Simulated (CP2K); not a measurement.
## A series of single points on Al

System: Al (2 atoms in the cell).
Method: Kohn-Sham DFT of a periodic cell, PBEsol, GTH-PBE with UZH-TZVP basis, no spin polarisation (CP2K 2026.2).

The 6 runs differ only in the geometry, by an even scaling of the cell at fixed fractional positions. The structure derives from a Materials Project entry.

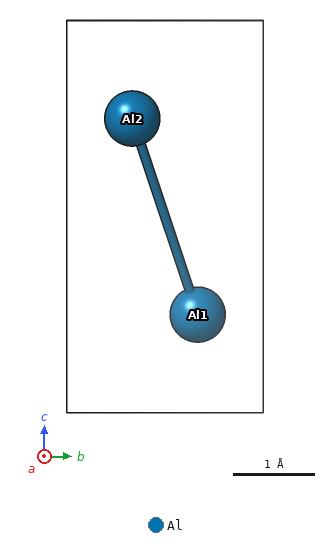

Figure 1. The structure of run 4 (ball-and-stick view of the cell of the calculation, along the a axis; atoms are numbered from 1 in the order of the input).

**Input of run 4**
```
&GLOBAL
  PROJECT al_eos
  RUN_TYPE ENERGY_FORCE
  PRINT_LEVEL LOW
&END GLOBAL
&FORCE_EVAL
  METHOD QS
  STRESS_TENSOR ANALYTICAL
  &DFT
    BASIS_SET_FILE_NAME BASIS_MOLOPT_UZH
    POTENTIAL_FILE_NAME POTENTIAL_UZH
    WFN_RESTART_FILE_NAME previous-RESTART.kp
    &MGRID
      CUTOFF 450
      REL_CUTOFF 60
      NGRIDS 5
    &END MGRID
    &QS
      METHOD GPW
      EPS_DEFAULT 1.0E-10
    &END QS
    &KPOINTS
      SCHEME MONKHORST-PACK 11 11 6
      GAMMA_CENTERED T
      SYMMETRY T
      SYMMETRY_BACKEND SPGLIB
    &END KPOINTS
    &SCF
      SCF_GUESS RESTART
      EPS_SCF 1.0E-6
      MAX_SCF 100
      ADDED_MOS 10
      CHOLESKY OFF
      EPS_EIGVAL 1.0E-7
      &DIAGONALIZATION ON
        ALGORITHM STANDARD
      &END DIAGONALIZATION
      &MIXING ON
        METHOD BROYDEN_MIXING
        ALPHA 0.4
        BETA 1.5
        NBUFFER 8
      &END MIXING
      &SMEAR ON
        METHOD FERMI_DIRAC
        ELECTRONIC_TEMPERATURE [K] 580.226
      &END SMEAR
    &END SCF
    &XC
      &XC_FUNCTIONAL
        &GGA_X_PBE_SOL
        &END GGA_X_PBE_SOL
        &GGA_C_PBE_SOL
        &END GGA_C_PBE_SOL
      &END XC_FUNCTIONAL
    &END XC
    &PRINT
      &KPOINTS ON
      &END KPOINTS
      &MULLIKEN ON
      &END MULLIKEN
      &MO ON
        ENERGIES T
        OCCUPATION_NUMBERS T
        &EACH
          QS_SCF 0
        &END EACH
        ADD_LAST NUMERIC
      &END MO
    &END PRINT
  &END DFT
  &SUBSYS
    &CELL
      ABC 2.8310814264 2.8310814264 4.8990817340
      ALPHA_BETA_GAMMA 90.0000000000 90.0000000000 119.9999999994
      PERIODIC XYZ
    &END CELL
    &COORD
      SCALED
      Al  0.3333333333 0.6666666667 0.2500000000
      Al  0.6666666667 0.3333333333 0.7500000000
    &END COORD
    &KIND Al
      BASIS_SET TZVP-MOLOPT-PBE-GTH-q3
      POTENTIAL GTH-PBE-q3
    &END KIND
    &PRINT
      &ATOMIC_COORDINATES ON
      &END ATOMIC_COORDINATES
      &CELL ON
      &END CELL
    &END PRINT
  &END SUBSYS
  &PRINT
    &FORCES ON
    &END FORCES
    &STRESS_TENSOR ON
    &END STRESS_TENSOR
  &END PRINT
&END FORCE_EVAL
```

Command:
```bash
OMP_NUM_THREADS=1 cp2k.psmp -i al_eos.inp -o al_eos.out
```

Run 2 has the same physical settings and fractional positions; its lattice vectors (Å) are:
```
   2.774445    0.000000    0.000000
  -1.387222    2.402739    0.000000
   0.000000    0.000000    4.801074
```

**Results, with one run withheld**

| run | volume per atom (Å³) | free energy per atom, from the lowest run given (meV) | pressure (GPa) |
| --- | --- | --- | --- |
| 1 | 15.669 | 14.27 | 5.41 |
| 2 | 16.003 | ? | ? |
| 3 | 16.336 | 0.00 | 1.57 |
| 4 | 17.003 | 0.15 | −1.54 |
| 5 | 17.336 | 4.75 | −2.86 |
| 6 | 17.670 | 11.97 | −4.05 |

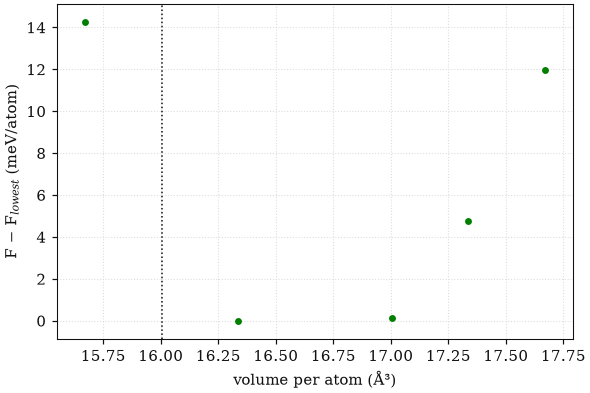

Figure 2. Free energy per atom of the runs given; the dotted line marks run 2.

Estimate the energy of run 2 from the others.

A cubic polynomial in V^(−2/3) (the Birch–Murnaghan form), fitted to the 5 runs given, misses them by under 0.01 meV per atom. With x = V^(−2/3) − 0.15259 Å⁻², it reads F = −1.3312 − 572.04 x + 3.863e+05 x² + 3.8608e+05 x³ (meV per atom). At run 2 it gives 5.12 meV per atom, and the run itself gives 5.14. The slope of the fit gives a pressure −dF/dV of 3.39 GPa there, and the run prints 3.39 GPa. The fit has its minimum at 16.656 Å³ per atom, where V d²F/dV² gives 77.8 GPa. Cell shape and fractional positions are held, so this is the stiffness under even scaling; the relaxed bulk modulus wasn't computed.

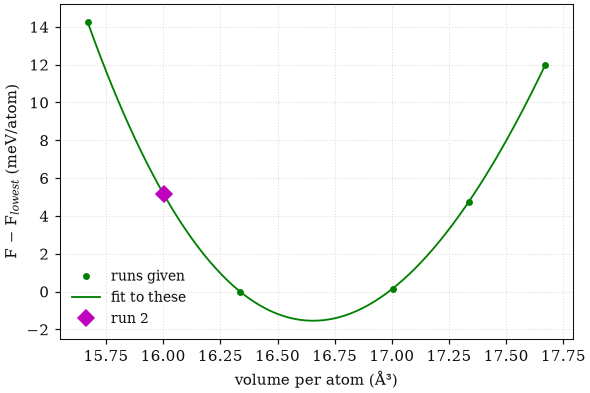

Figure 3. The fit and the withheld run.

**Some lines of the output (run 2)**
```
[...]
 CELL| Volume [angstrom^3]:                                            32.005241
 CELL_REF| Volume [angstrom^3]:                                        32.005241
                        Smear method:                                FERMI_DIRAC
  Step     Update method      Time    Convergence         Total energy    Change
  Fermi energy:                                                 0.27165985108634
  Total energy:                                                -4.13919907491909
  Total energy (extrapolated to T->0):                         -4.13912909671082
 MO| E(Fermi):            0.271660 a.u.          7.392240 eV
 MO| Band gap:            0.000133 a.u.          0.003606 eV
 MO| Band gap:            0.000000 a.u.          0.000000 eV
 MO| Band gap:            0.061989 a.u.          1.686817 eV
 MO| Band gap:            0.064053 a.u.          1.742984 eV
 MO| Band gap:            0.076751 a.u.          2.088508 eV
```

Cost: 6 timed runs behind this (PBEsol single point; inputs of 2 atoms) took 37 to 39 s of wall time each (median 38 s), on one thread of Arm Neoverse V1. The hosts were shared with other jobs.
